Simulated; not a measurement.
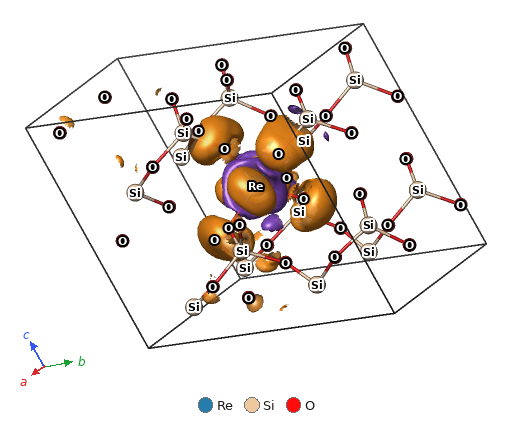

Figure. Re on a silicon site in SiO2 (48-site supercell, charge +1 at the neutral defect's positions). Change of density from the neutral defect, for each electron removed, positive where density is lost: orange surfaces at +0.01 and purple ones at −0.01 1/Å³, in the supercell (defect at the centre) seen at an oblique angle (the regions close to the nuclei are left out). Cores are masked to 0.9 Å (Re), 0.8 Å (Si) and 0.6 Å (O).

Host space group I-42d; k mesh 2×2×2, Gaussian smearing of 0.05 eV; spin-polarised; the charge is compensated by a uniform background, with no correction for the cell's size. The whole host distorts in the relaxation (its database cell isn't a minimum at this level), so more than the defect changes. The Re atom has relaxed 0.4 Å away from where it was put; distances are from its end position. Periodic copies of the defect are only 9.5 Å apart, so its states may overlap. The defect started at one place with small seeded moments; other sites and spin states weren't tried.

Computed with an electronic-structure code, DFT PBE, scalar-relativistic, plane waves, PAW.

In a PAW calculation such maps are meaningful between the atoms, not at the nuclei.

**Where does the charge come from or go?**

The map is the change of the whole density, so it holds the host's screening as well as the carrier: about 70 % of it stands above the even share that like atoms far from the site hold, and about 60 % lies on the five atoms within 2.0 Å of the site, out of 48. The largest shares are on the Re atom at the site (20 %) and four O atoms 1.9 Å from the site (40 % together).
- Shares are sums over atomic cells sized by the Bader volumes.
- The moment goes from 1.0 to 2.0 μB.
- The moment changes by about one μB, so the electron removed is of one spin; this alone doesn't say whether it belongs to the defect or to a host band.

Run times: 3.7 min (charged defect), 6.2 s (perfect supercell) and 3.1 min (neutral defect), on 4 threads of Arm Neoverse V2 (shared host).
